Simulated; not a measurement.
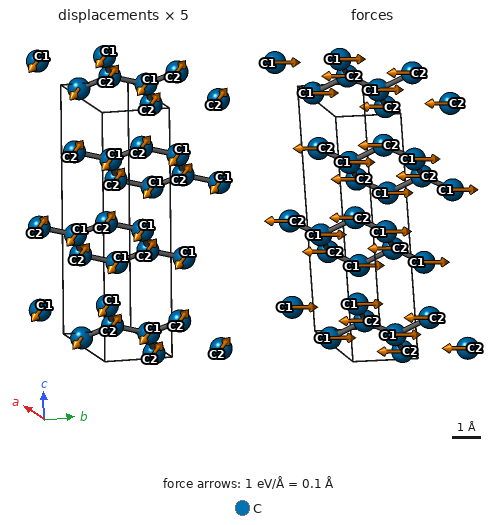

Left: a symmetric starting cell of C, with orange arrows for the displacements applied to it (without the part that the change of the cell carries along). Right: the displaced structure with the computed forces. Besides, the cell is strained by +5.0 % along [1 1 0], +1.6 % along [2 −2 1], −9.6 % along [3 −3 −1] (volume −3.5 %). A ball-and-stick model of the conventional cell (3 times the calculation's cell), repeated 2 × 2 × 1 with one cell outlined, seen from a free direction. Lengths and directions refer to the drawn axes.

All numbers below come from an electronic-structure code, DFT PBE, scalar-relativistic, plane waves, PAW. (plane-wave cutoff 420 eV; k-point mesh 16 × 16 × 10; occupations gaussian; smearing width 0.05 eV; no spin polarisation)

**How do the forces relate to the distortion?**

Atoms are displaced by 0.14 Å relative to the cell: C2 0.14 Å along [−3 3 2]. No relaxation follows. The starting cell wasn't computed here and needn't be at equilibrium, so pressure and forces aren't due to the change alone. Among the bonded contacts that change: C–C 1.418 → 1.246 to 1.539 Å. The space group stays C2/m (No. 12). The pressure is 21.5 GPa (not all of it need come from the change, since the unchanged cell can be under pressure at this level too). The principal stresses (compression positive) are 102.4 GPa roughly along [1 −1 0], −7.6 GPa along [1 −1 −1], −30.2 GPa along [1 1 0]. The largest forces, 11 eV/Å, act on C1 and C2; on C2 it points roughly along [1 −1 0]. The forces mostly point back along the displacements (cosine −0.70).

The PBE single point behind this (2 atoms in its input) took 11 s on one thread (processor not recorded). The command was `dft run input.yaml --threads 1 --pin off --max-ram 1331MiB --backend cpu --events-out ev --progress --plain --runs-dir out`. The program was a development build.
